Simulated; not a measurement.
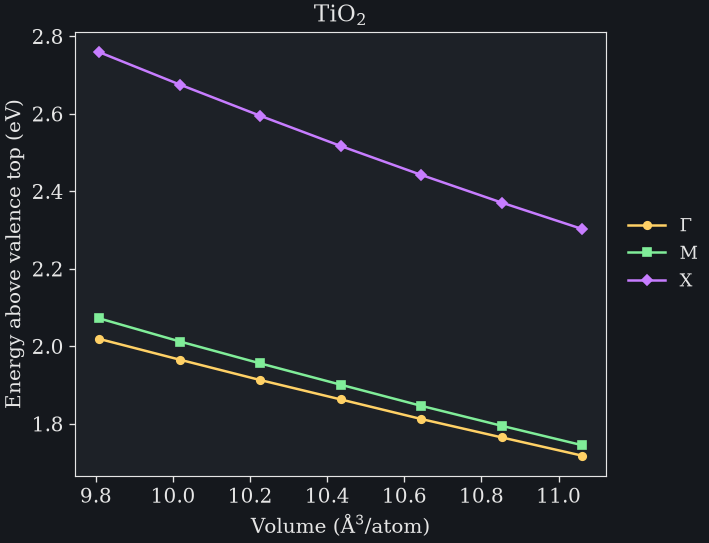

Lowest conduction level at each named k point, counted from the valence-band top at Γ.

System: rutile TiO₂, space group P4_2/mnm (No. 136), 6 atoms in the cell. The cell is scaled at fixed shape and fractional positions. At 10.44 Å³/atom, a = 4.600 Å, c = 2.959 Å (tetragonal axes). BLYP with D3(BJ) dispersion, built-in PAW, no spin polarisation, no spin-orbit coupling, 6×6×9 k mesh, 420 eV cutoff.

Q: How does each level move from 9.81 Å³/atom to 11.06 Å³/atom?

A: Γ falls by 0.30 eV, M falls by 0.33 eV and X falls by 0.46 eV.

Q: What are the deformation potentials dE/d ln V?

A: Straight lines against ln V have slopes of −2.5 eV at Γ, −2.7 eV at M and −3.8 eV at X.

The values:
```csv
volume,Γ (eV),M (eV),X (eV)
9.81 Å³/atom,2.02,2.07,2.76
10.02 Å³/atom,1.97,2.01,2.68
10.23 Å³/atom,1.91,1.96,2.59
10.44 Å³/atom,1.86,1.90,2.52
10.64 Å³/atom,1.81,1.85,2.44
10.85 Å³/atom,1.76,1.79,2.37
11.06 Å³/atom,1.72,1.74,2.30
```

The PAW data sets were made with another functional. LDA, GGA and most meta-GGA functionals understate gaps. The cell is a database's computed one. A mesh with an odd division misses points of the zone boundary, where a smaller gap can lie.

Cost: 7 timed runs behind this (BLYP+D3(BJ) single point; inputs of 6 atoms) needed 4 to 4.8 s of wall time each (median 4.5 s), on 2 threads of Arm Neoverse N1. Launch command: `dft run input.yaml --threads 2 --pin off --max-ram 5120MiB --backend cpu --events-out ev --progress --plain --runs-dir out`. The hosts were shared, so the times are rough. The program was a development build.
